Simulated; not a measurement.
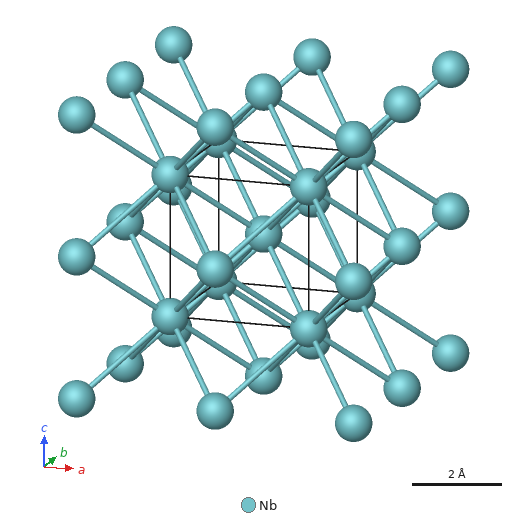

The figure gives a ball-and-stick picture of the atoms, viewed slightly off an axis. Thin lines show the conventional unit cell, with boundary atoms drawn in all their periodic places. Atoms of adjacent cells appear where they bond to atoms in the box.

A stick is drawn for Nb–Nb up to 3.22 Å (cut-off distances).

The composition is Nb.

### Give the prototype.

Body-centred cubic (W type).

### Which atoms are bonded to Nb?

Eight Nb in a cubic arrangement at about 2.9 Å. Some metal-metal contacts may not be counted.

### Describe the connectivity.

The bonds build a three-dimensional framework.

The model was built from a structure listed in the Materials Project. Earlier steps of the study may have refined or changed the cell and positions. The program was used for an electronic-structure calculation on it.

At this level of theory the cell isn't at rest (stretched, at -7 GPa), so its distances can differ from those at equilibrium, the more so the softer the solid.

A run of the PBEsol single point behind this took 1.1 s on one thread of AMD EPYC 7R43 (Zen 3), with a peak memory of 0.31 GiB. Command: `dft run input.yaml --threads 1 --pin off --max-ram 2560MiB --backend cpu --events-out ev --progress --plain --runs-dir out`. The host was shared, so the time is rough. The program was a development build.
